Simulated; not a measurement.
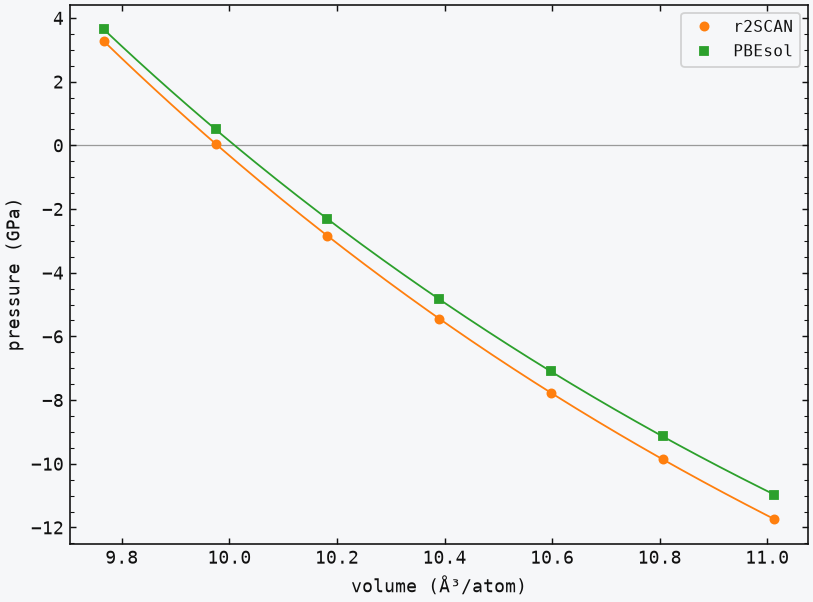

Plotted: pressure against volume, with one curve for each functional, for MgO₂ (space group R-3m).

How it was computed, with an electronic-structure code: plane-wave DFT, no spin polarisation; energies at scaled volumes of the given cell, shape and fractions fixed, counted from the fit's minimum, third-order Birch-Murnaghan fit. All runs: no spin polarisation.

```csv
setting,value
k mesh,10×10×10
occupations,Fermi–Dirac
smearing width,0.05 eV
potentials,built-in PAW
```

Settings that differ: r2SCAN: density cutoff 2000 eV, wave cutoff 500 eV; PBEsol: density cutoff 1680 eV, wave cutoff 420 eV.

> Order the curves by fitted equilibrium volume, smallest first.

r2SCAN 9.978, PBEsol 10.010 Å³/atom.

> Order the curves by fitted bulk modulus, smallest first.

PBEsol 140.0, r2SCAN 146.1 GPa.

Caveats: the atomic fractions, and in a volume scan the shape, are frozen while scaling, which makes layered, chain and framework solids too stiff.

The computed values:

r2SCAN:
```json
{"volume (Å³/atom)": "9.77", "pressure (GPa)": "3.27"}
{"volume (Å³/atom)": "9.97", "pressure (GPa)": "0.05"}
{"volume (Å³/atom)": "10.18", "pressure (GPa)": "-2.84"}
{"volume (Å³/atom)": "10.39", "pressure (GPa)": "-5.44"}
{"volume (Å³/atom)": "10.60", "pressure (GPa)": "-7.77"}
{"volume (Å³/atom)": "10.81", "pressure (GPa)": "-9.86"}
{"volume (Å³/atom)": "11.01", "pressure (GPa)": "-11.74"}
```

PBEsol:
```json
{"volume (Å³/atom)": "9.77", "pressure (GPa)": "3.64"}
{"volume (Å³/atom)": "9.97", "pressure (GPa)": "0.50"}
{"volume (Å³/atom)": "10.18", "pressure (GPa)": "-2.31"}
{"volume (Å³/atom)": "10.39", "pressure (GPa)": "-4.83"}
{"volume (Å³/atom)": "10.60", "pressure (GPa)": "-7.10"}
{"volume (Å³/atom)": "10.81", "pressure (GPa)": "-9.14"}
{"volume (Å³/atom)": "11.01", "pressure (GPa)": "-10.97"}
```

Wall time of the runs with 3 atoms in the input: PBEsol single point (7 runs), 1.9 to 2.7 s each on one thread; r2SCAN single point (7 runs), 2.8 to 3.6 s each on 2 threads; PBEsol equation of state, 16 s on one thread; r2SCAN equation of state, 22 s on 2 threads. They ran on AMD EPYC 7R43 (Zen 3) or Intel Xeon at 2.3 GHz. This isn't a like-for-like benchmark. The hosts were shared, so the times are rough. The program was a development build.
